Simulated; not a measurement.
A series of calculations on BaGe$_{2}$

Part 1: Relaxation

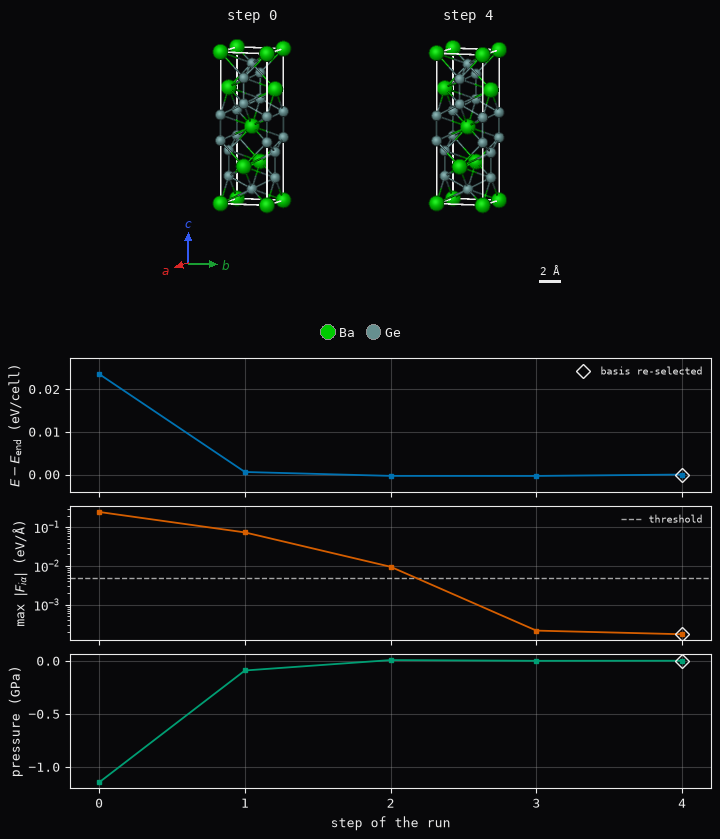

First and last geometry of a relaxation of a crystal of BaGe₂ (set up in I4_1/amd), with the history of the run. Style: ball-and-stick. Shown: the conventional cell (2 times the calculation's cell), slightly off an axis. Lengths and directions refer to the drawn axes.

Method: DFT PBEsol, scalar-relativistic, plane waves, PAW.

Input file:
```yaml
crystal:
  lattice:
    - [-2.3775, 2.3775, 7.3655]
    - [2.3775, -2.3775, 7.3655]
    - [2.3775, 2.3775, -7.3655]
  atoms:
    - { symbol: Ba, position: [0.0, 0.0, 0.0] }
    - { symbol: Ba, position: [0.75, 0.25, 0.5] }
    - { symbol: Ge, position: [0.415, 0.415, 0.0] }
    - { symbol: Ge, position: [0.165, 0.665, 0.5] }
    - { symbol: Ge, position: [0.335, 0.835, 0.5] }
    - { symbol: Ge, position: [0.585, 0.585, 0.0] }
basis:
  ecutwfc: 420
kpoints:
  mp_grid: { grid: [10, 10, 10] }
hamiltonian:
  xc: pbesol
scf:
  occupations: { method: gaussian, width: 0.1 }
output:
  forces: true
  stress: true
  eigenvalues: true
  write_density: true
  write_potential: true
  elf: true
  volumetric_format: npy
relax:
  adjacent_minimum: "off"
  f_tol: 0.005
  max_steps: 80
  cell: { stress_tol: 0.05 }
```

Run as
```bash
dft run input.yaml --threads 1 --pin off --max-ram 2560MiB --backend cpu --events-out ev --progress --plain --runs-dir out
```

Read the history and describe the run.

It converged. Over 3 accepted moves (4 points after the start) the energy falls by 23.5 meV per cell of the calculation. Largest force component: 0.25 eV/Å at the start, 0.00017 eV/Å at the end. The pressure goes from −1.14 to 0.00 GPa. The SCF was repeated once at an unchanged geometry on a basis and grid sized afresh for the cell, which shifted the energy by 0.3 meV per cell of the calculation at most. The largest moves relative to the cell, 0.017 Å, are those of Ge3, Ge4, Ge5 and Ge6. Ge4 goes along +c. Ba stays in place. The volume changes by −2.4 %, with a = b 4.755 → 4.718 Å (−0.8 %), c 14.731 → 14.610 Å (−0.8 %). Some distances before and after: Ge3–Ge6 2.504 → 2.449 Å, Ba1–Ge3 3.588 → 3.554 Å, Ba1–Ge4 3.400 → 3.385 Å, Ge3–Ge5 2.654 → 2.648 Å. The space group stays I4_1/amd (No. 141). Cost: 66 s on 1 thread of AMD EPYC 9R45 96-Core Processor (Zen 5), with other jobs on the host, peak memory 0.89 GiB.

Part 2: A change

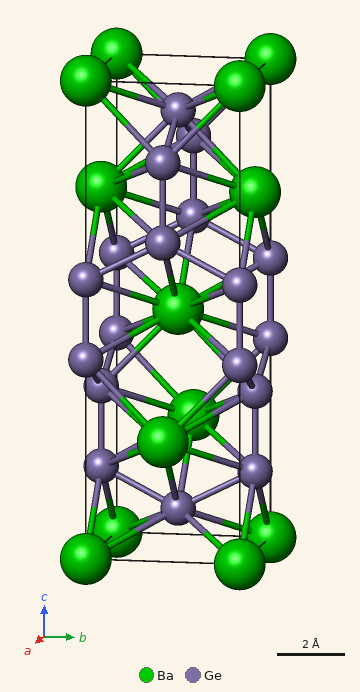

Reference structure: solid BaGe2 (set up in I4_1/amd). Style: ball-and-stick. Shown: the cell of the calculation, slightly off an axis.

All numbers below come from DFT PBEsol, scalar-relativistic, plane waves, PAW. (plane-wave cutoff 420 eV; k-point mesh 8 × 8 × 4; occupations gaussian; smearing width 0.1 eV; no spin polarisation)

The variant: Biaxial strain in the a–b plane, +3.0 %, is applied. The c axis and the atoms are relaxed.

### What does the calculation give for the changed structure?

The drawn cell changes as follows: a = b 4.718 → 4.860 Å (+3.0 %), c 14.610 → 14.381 Å (−1.6 %); the volume changes by +4.4 %. The largest moves relative to the cell, 0.019 Å, are those of Ge atoms. Ba stays in place. Near-neighbour distances before and after: Ba–Ge 3.554 → 3.648 Å, Ge–Ge 2.648 → 2.687 Å, Ba–Ge 3.385 → 3.395 Å. The space group stays I4_1/amd (No. 141). Energy change: +11.7 meV per atom. The pressure goes from 0.0 to −1.5 GPa. The principal stresses (compression positive) are 0.0 GPa along c and −2.3 GPa across it.

Drawn alike, the variant:

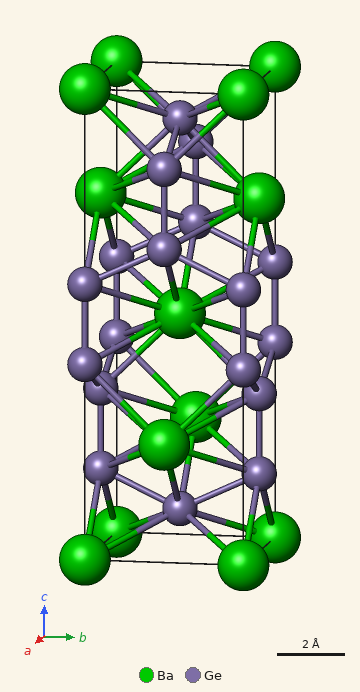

Part 3: Series

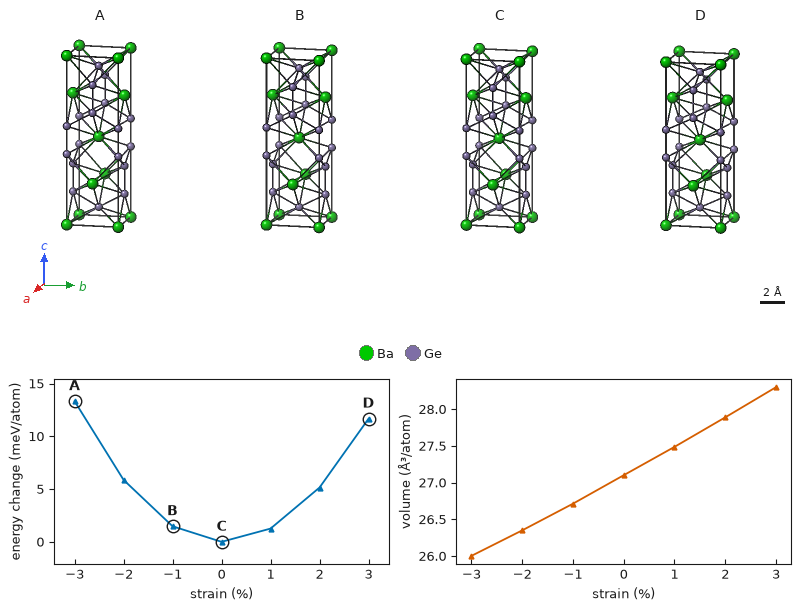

Members of a series of calculations on a crystal of BaGe₂ (set up in I4_1/amd), marked on the first curve. The picture is a ball-and-stick view of the cell of the calculation, seen slightly off an axis.

Level of theory: DFT PBEsol, scalar-relativistic, plane waves, PAW. (plane-wave cutoff 420 eV; k-point mesh 8 × 8 × 4; occupations gaussian; smearing width 0.1 eV; no spin polarisation)

Describe the series.

Answer. Biaxial strain in the a–b plane, c and atoms relaxed. A (strain −3.0 %): energy change 13.3 meV/atom, volume 26.00 Å³ per atom. B (strain −1.0 %): energy change 1.5 meV/atom, volume 26.71 Å³ per atom. C (strain 0.0 %): energy change 0.0 meV/atom, volume 27.10 Å³ per atom. D (strain 3.0 %): energy change 11.7 meV/atom, volume 28.30 Å³ per atom. The rest compares A with D. Cell: a = b 4.576 → 4.860 Å (+6.2 %), c 14.898 → 14.381 Å (−3.5 %). Volume +8.8 %. Among the bonded contacts that change: Ba–Ge 3.463 → 3.648 Å, Ge–Ge 2.612 → 2.687 Å, Ge–Ge 2.465 → 2.448 Å.
